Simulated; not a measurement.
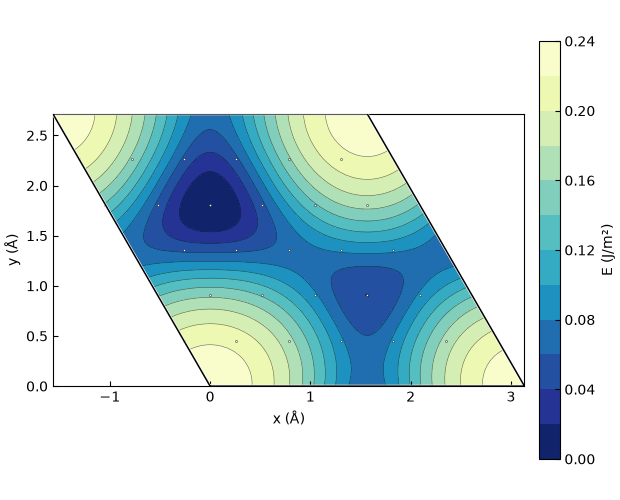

A bilayer of two MoS₂ sheets (1T type) (6 atoms in the cell). The upper layer of a bilayer is slid over the lower one; relaxed at each slide: the heights of all atoms; the origin of the map has S4 above S3. Places are given modulo a cell vector. The map is drawn in real space over the plane of the slide. The grid has 6 × 6 points; 10 points were computed and 26 follow by symmetry. Energies are in J/m², from the lowest grid point. This map comes from DFT PBE+D3(BJ), scalar-relativistic, plane waves, PAW. Settings: cutoff 420 eV, k-mesh 12×12×1, gaussian smearing 0.1 eV, no spin polarisation.

Drawn: filled contours, dots at the grid points, the outline of one cell of the plane. Between grid points the surface is interpolated.

The lowest grid point is at (2/6, 4/6) of the cell vectors. There is a further well near (4/6, 2/6) of the cell vectors (0.040 J/m² above the lowest at that grid point). The highest grid point, (0/6, 0/6) of the cell vectors, lies 0.234 J/m² above the lowest. On the interpolated surface the easiest way out of the lowest well to the well at (4/6, 2/6) of the cell vectors passes a barrier of about 0.071 J/m². Facing atoms of the upper layer at the lowest point: S above Mo of a deeper plane, the Mo behind them above S; at the highest: S above S, the Mo behind them above S. The relaxed distance between the facing planes is 2.72 Å at the lowest and 3.36 Å at the highest point.

The scan is repeated rigidly (the distance between the facing planes is held at 3.44 Å); all else is set up alike. At a held distance the lowest stacking need not be the one that binds best once the distance relaxes.

Q: What will the new map look like?

A: The lowest place stays at (2/6, 4/6) of the cell vectors. The span from the lowest to the highest grid point shrinks from 0.234 to 0.072 J/m². The easiest pass out of the lowest well goes from about 0.071 to about 0.015 J/m² on the interpolated surfaces. Higher wells of the new map: (4/6, 2/6) of the cell vectors, 0.013 J/m² up (that grid point lay 0.040 J/m² up before). In the new map: facing atoms of the upper layer at the lowest point: S above Mo of a deeper plane, the Mo behind them above S; at the highest: S above S, the Mo behind them above S.

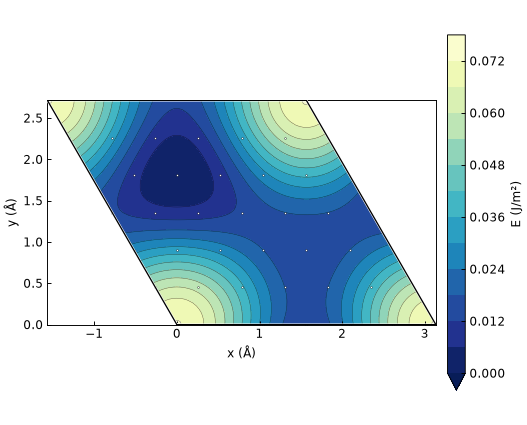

The map after the change, on a colour scale of its own. In the figure: filled contours, dots at the grid points, the outline of one cell of the plane. Between grid points the surface is interpolated.

PAW datasets: the set soft_1.

Timing: of two timed runs behind this (inputs of 6 atoms), the shorter took 84 s of wall time and the longer 9.1 min, on 1 to 2 threads of AMD EPYC 9R45 (Zen 5) or Intel Xeon Platinum 8488C (Sapphire Rapids). Launch command of the longer: `dft run input.yaml --threads 1 --pin off --max-ram 3072MiB --backend cpu --events-out ev --progress --plain --runs-dir out`. The hosts were shared, and the program was a development build.
